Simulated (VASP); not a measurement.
**BN: 7 runs along one coordinate**

System: BN (P6₃mc, 4 atoms in the cell).
Method: Kohn-Sham DFT of a periodic cell, PBE, VASP PAW PBE potentials, recommended, no spin polarisation (VASP 6.6.1).

The 7 runs differ only in the geometry, by an even scaling of the cell at fixed fractional positions. The structure derives from a Materials Project entry.

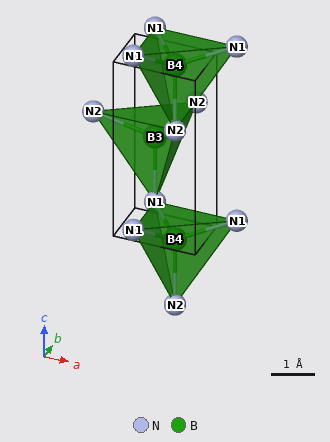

Figure 1. The structure of run 4 (polyhedral view of the cell of the calculation, seen slightly off an axis; polyhedra are completed across the faces of the cell; atoms are numbered from 1 in the order of the input).

## INCAR of run 4
```
SYSTEM = BN
  ALGO = Normal
  EDIFF = 1E-7
  ENCUT = 520
  GGA = PE
  ISIF = 2
  ISMEAR = -1
  LASPH = .TRUE.
  LCHARG = .TRUE.
  LELF = .TRUE.
  LREAL = .FALSE.
  LVHAR = .TRUE.
  LWAVE = .FALSE.
  NBANDS = 16
  NELM = 100
  PREC = Accurate
  SIGMA = 0.05
```

## KPOINTS of run 4
```
k-points
0
G
  12 12 6
  0 0 0
```

## POSCAR of run 4
```
BN
1.0
    2.5539396017      0.0000000000      0.0000000000
   -1.2769698009      2.2117765748      0.0000000000
    0.0000000000      0.0000000000      4.2268550000
N B
2 2
Direct
    0.3333333333      0.6666666667      0.1252760000
    0.6666666667      0.3333333333      0.6252760000
    0.3333333333      0.6666666667      0.4997240000
    0.6666666667      0.3333333333      0.9997240000
```

Command:
```bash
cat potpaw_PBE.64/N/POTCAR potpaw_PBE.64/B/POTCAR > POTCAR
mpirun -np 1 vasp_std > vasp.out
```

Lattice vectors (Å) and fractional positions of run 4:
```
   2.553940    0.000000    0.000000
  -1.276970    2.211777    0.000000
   0.000000    0.000000    4.226855
N   0.333333  0.666667  0.125276
N   0.666667  0.333333  0.625276
B   0.333333  0.666667  0.499724
B   0.666667  0.333333  0.999724
```

Run 3 has the same physical settings and fractional positions; its lattice vectors (Å) are:
```
   2.536799    0.000000    0.000000
  -1.268399    2.196932    0.000000
   0.000000    0.000000    4.198486
```

## Results, with one run withheld

```csv
run,volume per atom (Å³),"free energy per atom, from the lowest run given (meV)",pressure (GPa),gap on the mesh (eV)
1,5.611,28.68,26.16,5.09
2,5.730,12.58,16.68,5.13
3,5.850,?,?,?
4,5.969,0.00,0.19,5.20
5,6.088,2.36,−6.96,5.23
6,6.208,9.82,−13.48,5.25
7,6.327,21.91,−19.41,5.27
```

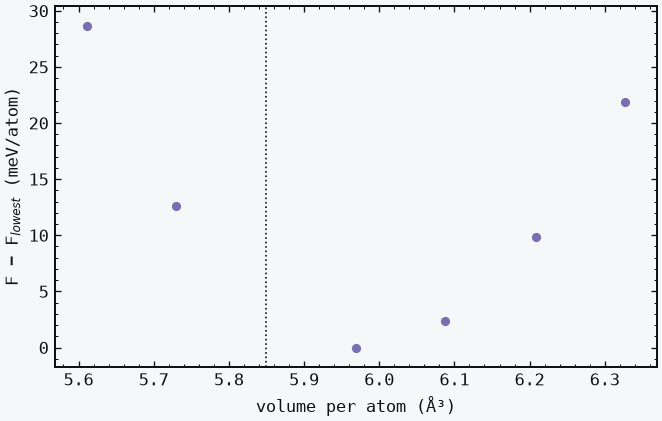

Figure 2. Free energy per atom of the runs given; the dotted line marks run 3.

What should run 3 give?

A cubic polynomial in V^(−2/3) (the Birch–Murnaghan form), fitted to the 6 runs given, misses them by at most 0.03 meV per atom. With x = V^(−2/3) − 0.30353 Å⁻², it reads F = −0.018372 − 44.254 x + 1.6987e+05 x² − 71045 x³ (meV per atom). At run 3 it gives 3.18 meV per atom, and the run itself gives 3.21. The slope of the fit gives a pressure −dF/dV of 8.28 GPa there, and the run prints 8.05 GPa. The two needn't agree exactly: the fit is approximate, and the printed stress carries an error of its own. The fit has its minimum at 5.976 Å³ per atom, where V d²F/dV² gives 373 GPa. Cell shape and fractional positions are held, so this is the stiffness under even scaling; the relaxed bulk modulus wasn't computed. The gap on the mesh goes, without turning, from 5.09 eV in run 1 to 5.27 eV in run 7; run 3 has 5.17 eV. These are gaps of this functional on this mesh, which can miss the band edges; they aren't the measured gap.

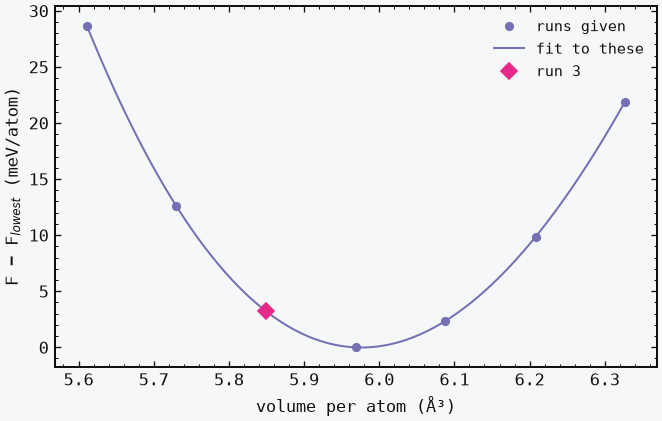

Figure 3. The fit and the withheld run.

## OSZICAR and lines of OUTCAR (run 3)
```
N       E                     dE             d eps       ncg     rms          rms(c)
DAV:   1     0.363826986306E+02    0.36383E+02   -0.83724E+03  2440   0.977E+02
DAV:   2    -0.346359800481E+02   -0.71019E+02   -0.66858E+02  3496   0.229E+02
DAV:   3    -0.367898460927E+02   -0.21539E+01   -0.21492E+01  2776   0.365E+01
DAV:   4    -0.367950654830E+02   -0.52194E-02   -0.52191E-02  2936   0.204E+00
DAV:   5    -0.367950797081E+02   -0.14225E-04   -0.14225E-04  2712   0.971E-02    0.957E+00
DAV:   6    -0.349924107414E+02    0.18027E+01   -0.22405E+00  3072   0.137E+01    0.456E+00
DAV:   7    -0.348489159901E+02    0.14349E+00   -0.33017E-01  3120   0.463E+00    0.277E+00
DAV:   8    -0.348207534927E+02    0.28162E-01   -0.53672E-02  2800   0.190E+00    0.259E-01
DAV:   9    -0.348195617510E+02    0.11917E-02   -0.19153E-03  2776   0.523E-01    0.137E-01
DAV:  10    -0.348198331309E+02   -0.27138E-03   -0.47369E-04  2872   0.171E-01    0.253E-02
DAV:  11    -0.348198398768E+02   -0.67459E-05   -0.32207E-05  3024   0.551E-02    0.150E-02
DAV:  12    -0.348198408160E+02   -0.93915E-06   -0.56413E-06  2880   0.237E-02    0.204E-03
DAV:  13    -0.348198409056E+02   -0.89621E-07   -0.15768E-07  2208   0.396E-03
   1 F= -.34819841E+02 E0= -.34819841E+02  d E =-.191543E-10
[... from OUTCAR:]
  free energy    TOTEN  =       -34.81984091 eV
  energy without entropy =      -34.81984091  energy(sigma->0) =      -34.81984091
 E-fermi :   8.6614     XC(G=0): -12.8608     alpha+bet :-16.9132
  free  energy   TOTEN  =       -34.8198409056 eV
  energy  without entropy=      -34.8198409056  energy(sigma->0) =      -34.81984091
```

Wall times with 4 atoms in the input: PBE single point, 16 s; PBE equation of state (5 runs), 17 to 24 s each. They ran on one MPI rank of Intel Xeon Platinum 8488C (Sapphire Rapids). The times give a sense of scale, and aren't a controlled comparison. The hosts were shared with other jobs.
